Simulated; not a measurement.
AlAu₂: several calculations on one system

Part 1: Relaxation

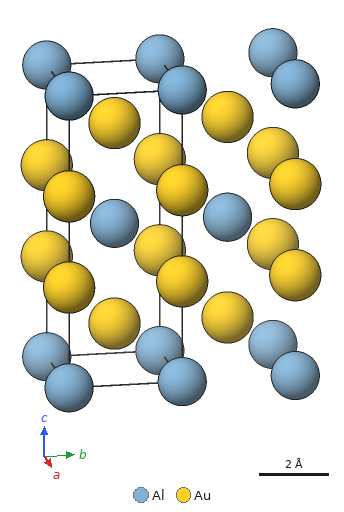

A crystal of AlAu2 (set up in I4/mmm), before the relaxation. The picture is a spheres-only view of the conventional cell (2 times the calculation's cell), repeated 1 × 2 × 1 with one cell outlined, seen slightly off an axis. Lengths and directions refer to the drawn axes.

Level of theory: DFT PBE, scalar-relativistic, plane waves, PAW.

Input file:
```yaml
crystal:
  lattice:
    - [-1.671514475, 1.671514475, 4.39907524]
    - [1.671514475, -1.671514475, 4.39907524]
    - [1.671514475, 1.671514475, -4.39907524]
  atoms:
    - { symbol: Al, position: [0.0, 0.0, 0.0] }
    - { symbol: Au, position: [0.6562728, 0.6562728, 0.0] }
    - { symbol: Au, position: [0.3437272, 0.3437272, 0.0] }
basis:
  ecutwfc: 420
kpoints:
  mp_grid: { grid: [18, 18, 18] }
hamiltonian:
  xc: pbe
scf:
  occupations: { method: gaussian, width: 0.1 }
output:
  forces: true
  stress: true
  eigenvalues: true
relax:
  adjacent_minimum: "off"
  f_tol: 0.005
  max_steps: 80
  cell: { stress_tol: 0.05 }
```

Q: Predict the outcome.

A: Over 3 accepted moves (5 points after the start) the energy falls by 5.7 meV per atom. The largest force component goes from 0.016 to 0.00013 eV/Å. The pressure goes from 4.00 to 0.00 GPa. The line search rejected the trial step at point 1 of the run, counted from 0. The SCF was repeated once at an unchanged geometry on a basis and grid sized afresh for the cell, which shifted the energy by 0.2 meV per atom at most. The atoms keep their places relative to the cell (all moves are under 0.005 Å). Cell: a = b 3.343 → 3.369 Å (+0.8 %), c 8.798 → 8.906 Å (+1.2 %). Volume +2.8 %. Some distances before and after: Al1–Au2 3.024 → 3.065 Å, Au2–Au3 2.882 → 2.913 Å, Au2–Au3 (another image) 2.750 → 2.776 Å, Al1–Au2 (another image) 2.735 → 2.757 Å. The space group stays I4/mmm (No. 139).

After the run, drawn alike:

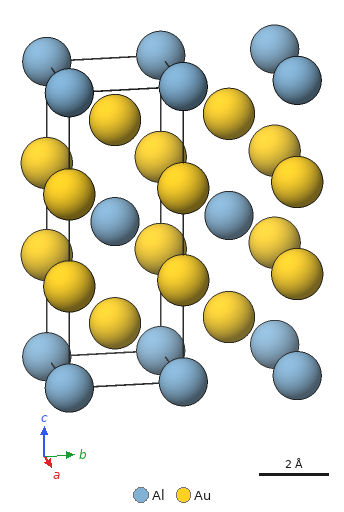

Part 2: Relaxation

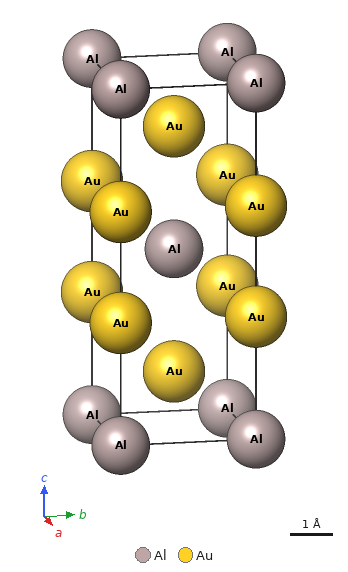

This is the input geometry for a relaxation of crystalline AlAu2 (set up in Immm). A spheres-only model of the cell of the calculation, seen slightly off an axis.

Case: uniaxial strain along a of +1.5 %; b, c and atoms relaxed.

Method: DFT PBE, scalar-relativistic, plane waves, PAW.

Input
```yaml
crystal:
  lattice:
    - [3.4195049961, 0.0, 0.0]
    - [0.0, 3.3563368003, 0.0]
    - [0.0, 0.0, 8.8725904707]
  atoms:
    - { symbol: Al, position: [0.0, 0.0, 0.0] }
    - { symbol: Al, position: [0.5, 0.5, 0.5] }
    - { symbol: Au, position: [0.5, 0.5, 0.1558358839] }
    - { symbol: Au, position: [0.0, 0.0, 0.3441641161] }
    - { symbol: Au, position: [0.0, 0.0, 0.6558358839] }
    - { symbol: Au, position: [0.5, 0.5, 0.8441641161] }
basis:
  ecutwfc: 420
kpoints:
  mp_grid: { grid: [10, 10, 4] }
hamiltonian:
  xc: pbe
scf:
  occupations: { method: gaussian, width: 0.1 }
output:
  forces: true
  stress: true
  eigenvalues: true
relax:
  adjacent_minimum: "off"
  f_tol: 0.008
  max_steps: 40
  cell: { stress_tol: 0.05, fix: [a, angles] }
```

> Predict the outcome.

The energy falls by 0.4 meV per atom in 2 accepted moves (4 points after the start). The largest force component goes from 0.058 to 0.0034 eV/Å. The pressure goes from −0.84 to −0.13 GPa. The line search rejected the trial step at point 1 of the run, counted from 0. The SCF was repeated once at an unchanged geometry on a basis and grid sized afresh for the cell, which shifted the energy by less than 0.05 meV per atom at most. The atoms keep their places relative to the cell (all moves are under 0.005 Å). The volume changes by −0.6 %, with a unchanged at 3.420 Å, b 3.356 → 3.339 Å (−0.5 %), c 8.873 → 8.866 Å (−0.1 %). Among the contacts that change: Au3–Au4 2.921 → 2.911 Å, Al1–Au4 3.054 → 3.047 Å, Au3–Au6 2.765 → 2.771 Å. The space group stays Immm (No. 71). The run took of the order of 120 core-seconds on a shared host.

Part 3: A change

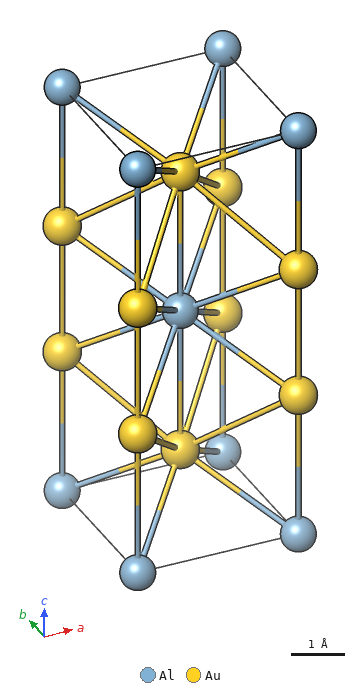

This is solid AlAu2 (set up in I4/mmm). The picture is a ball-and-stick view of the cell of the calculation, seen from a free direction.

These are results of an electronic-structure code, DFT PBE, scalar-relativistic, plane waves, PAW, not measurements. Settings: plane-wave cutoff 420 eV; k-point mesh 10 × 10 × 4; occupations gaussian; smearing width 0.1 eV; no spin polarisation.

Now this is done to it. Uniaxial strain along a, −1.5 %, is applied. The b and c axes and the atoms are relaxed.

The input:
```yaml
crystal:
  lattice:
    - [3.3184358829, 0.0, 0.0]
    - [0.0, 3.3816040786, 0.0]
    - [0.0, 0.0, 8.9393853801]
  atoms:
    - { symbol: Al, position: [0.0, 0.0, 0.0] }
    - { symbol: Al, position: [0.5, 0.5, 0.5] }
    - { symbol: Au, position: [0.5, 0.5, 0.1558358839] }
    - { symbol: Au, position: [0.0, 0.0, 0.3441641161] }
    - { symbol: Au, position: [0.0, 0.0, 0.6558358839] }
    - { symbol: Au, position: [0.5, 0.5, 0.8441641161] }
basis:
  ecutwfc: 420
kpoints:
  mp_grid: { grid: [10, 10, 4] }
hamiltonian:
  xc: pbe
scf:
  occupations: { method: gaussian, width: 0.1 }
output:
  forces: true
  stress: true
  eigenvalues: true
relax:
  adjacent_minimum: "off"
  f_tol: 0.008
  max_steps: 40
  cell: { stress_tol: 0.05, fix: [a, angles] }
```

Predict the response.

Cell: a 3.369 → 3.318 Å (−1.5 %), b 3.369 → 3.394 Å (+0.7 %), c 8.906 → 8.956 Å (+0.6 %). Volume −0.2 %. The largest moves relative to the cell, 0.005 Å, are those of Au3, Au4, Au5 and Au6. Au6 goes along +c. Al stays in place. Near-neighbour distances before and after: Al–Au 3.065 → 3.088 Å, Al–Au 2.757 → 2.750 Å, Au–Au 2.776 → 2.781 Å, Au–Au 2.913 → 2.918 Å. The space group (tolerance 0.01 Å) goes from I4/mmm (No. 139) to Immm (No. 71). The energy changes by less than 1 meV per atom. Pressure: −0.1 GPa before, 0.2 GPa after. The principal stresses (compression positive) are 0.7 GPa along a and none across it.

The changed structure in the same view:

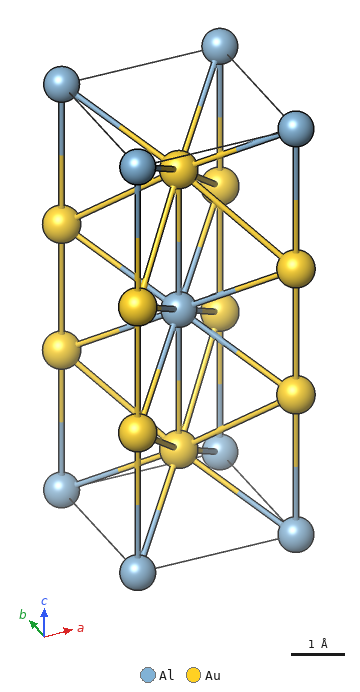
